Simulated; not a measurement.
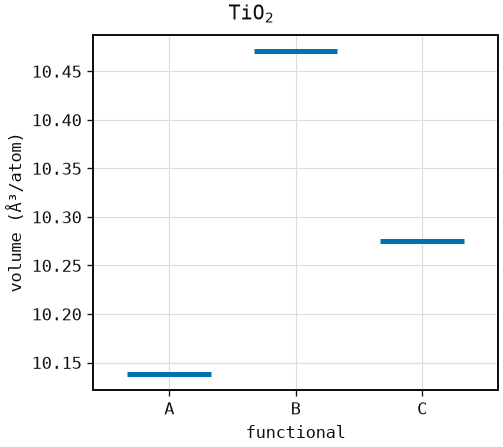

The picture above shows the volume by functional for TiO₂, space group Pbcn (No. 60). The labels are replaced by letters. In alphabetical order the cases are: PBE; PBE+D3(BJ); PBEsol.

The cell holds 12 atoms.

Calculation: volume and cell lengths of one structure relaxed by several density functionals; plane waves with PAW datasets, Γ-centred k mesh. All runs: no spin polarisation.

| setting | value |
| --- | --- |
| occupations | Gaussian |
| smearing width | 0.02 eV |

The space group named is that of the starting cell.

Which letter stands for which functional?

Answer. A: PBEsol (10.1 Å³/atom); B: PBE (10.5 Å³/atom); C: PBE+D3(BJ) (10.3 Å³/atom).

Cost: 3 of the runs behind this (inputs of 12 atoms) took 2.1 to 5.3 min of wall time each, on 2 threads of Intel Xeon at 2.5 GHz (Skylake/Cascade Lake). The hosts were shared, and the program was a development build.
